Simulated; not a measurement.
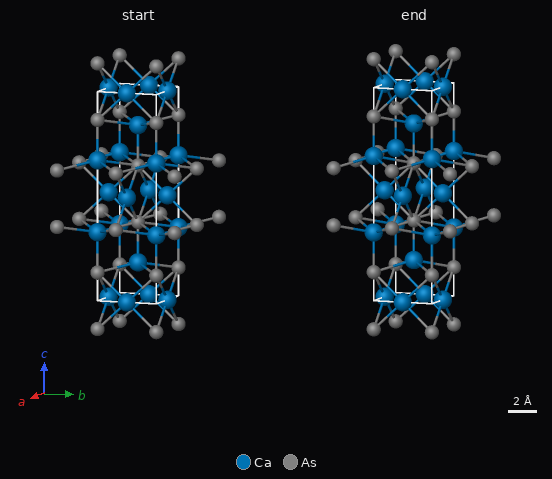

The structure of crystalline Ca2As (built on the database_139 type) (coarse preliminary run) before (left) and after (right) a relaxation, at one scale.

The picture is a ball-and-stick view of the conventional cell (2 times the calculation's cell), seen slightly off an axis. Lengths and directions refer to the drawn axes.

Case: structure reported for this formula (I4/mmm, No. 139).

Level of theory: DFT PBE, scalar-relativistic, plane waves, PAW.

The input:
```yaml
crystal:
  lattice:
    - [-2.315, 2.315, 7.78]
    - [2.315, -2.315, 7.78]
    - [2.315, 2.315, -7.78]
  atoms:
    - { symbol: Ca, position: [0.5, 0.0, 0.5] }
    - { symbol: Ca, position: [0.0, 0.5, 0.5] }
    - { symbol: Ca, position: [0.328, 0.328, 0.0] }
    - { symbol: Ca, position: [0.672, 0.672, 0.0] }
    - { symbol: As, position: [0.135, 0.135, 0.0] }
    - { symbol: As, position: [0.865, 0.865, 0.0] }
basis:
  ecutwfc: 420
kpoints:
  mp_grid: { grid: [6, 6, 6] }
hamiltonian:
  xc: pbe
scf:
  occupations: { method: gaussian, width: 0.1 }
  lower_state_search: "off"
output:
  forces: true
  stress: true
  eigenvalues: true
relax:
  adjacent_minimum: "off"
  f_tol: 0.04
  max_steps: 70
  cell: { stress_tol: 0.4 }
```

Run as
```bash
dft run input.yaml --threads 1 --pin off --max-ram 2560MiB --backend cpu --events-out ev --progress --plain --runs-dir out
```

Q: Describe what moved and what it gained.

A: The largest moves relative to the cell, 0.12 Å, are those of Ca3 and Ca4. Ca4 goes along +c. Largest moves by element: Ca 0.12 Å, As 0.01 Å. Cell: a = b 4.630 → 4.582 Å (−1.0 %), c 15.560 → 15.842 Å (+1.8 %). Volume −0.3 %. Some distances before and after: Ca3–As5 3.003 → 2.953 Å, Ca1–Ca2 3.274 → 3.240 Å, Ca3–As6 3.324 → 3.318 Å. Among the angles between lasting bonds that change: As6–Ca3–As6 160.1° → 155.1°, As5–Ca3–As6 100.0° → 102.4°. The space group stays I4/mmm (No. 139). Over 2 accepted moves (3 points after the start) the energy falls by 89.7 meV per cell of the calculation. Largest force component: 0.59 eV/Å at the start, 0.0054 eV/Å at the end. The pressure goes from 0.02 to −0.09 GPa. At 1 point the geometry stayed and the basis and grid were re-selected for the new cell (energy shift of less than 0.05 meV per cell of the calculation at most each time).

The PBE cell relaxation behind this (6 atoms in its input) needed 62 s of wall time on one thread of Arm Neoverse V1, with a peak memory of 0.47 GiB. The host was shared with other jobs. The program was a development build.
